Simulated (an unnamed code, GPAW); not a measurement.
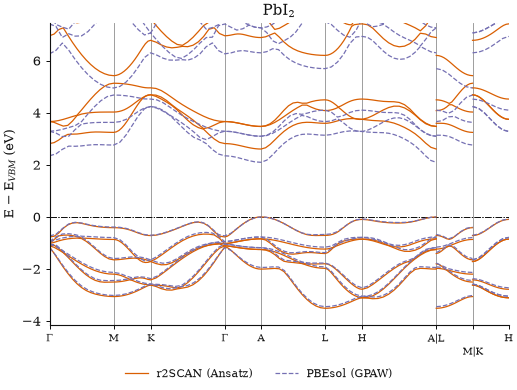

Band structures of CdI2-type PbI₂, space group P-3m1 (No. 164), 3 atoms in the cell (a = 4.555 Å, c = 6.977 Å (hexagonal axes)), by two methods on the same cell. Each is counted from its own valence-band top.

Question: How do the methods compare?

Answer: r2SCAN (unnamed code) gives a gap of 2.61 eV along the path and PBEsol (GPAW) gives a gap of 2.10 eV along the path.

Settings. r2SCAN (unnamed code): unnamed-code PAW, no spin polarisation, no spin-orbit coupling, 7×7×4 k mesh, 500 eV cutoff, Fermi-Dirac smearing of 0.05 eV (unnamed code). PBEsol (GPAW): PAW data sets generated in the run's folder for this functional, no spin polarisation, no spin-orbit coupling, 6×6×3 k mesh, 600 eV cutoff, Fermi-Dirac smearing of 0.05 eV (GPAW 26.7.0).

The two runs differ in program as well. Spin-orbit coupling is left out, which matters for Pb and I. r2SCAN (unnamed code): the PAW data sets were made with another functional.

Wall time with 3 atoms in the input: r2SCAN band structure in the unnamed code, 50 s on 2 threads, on Intel Xeon at 2.5 GHz (Skylake/Cascade Lake). The hosts were shared, and the unnamed code was a development build.
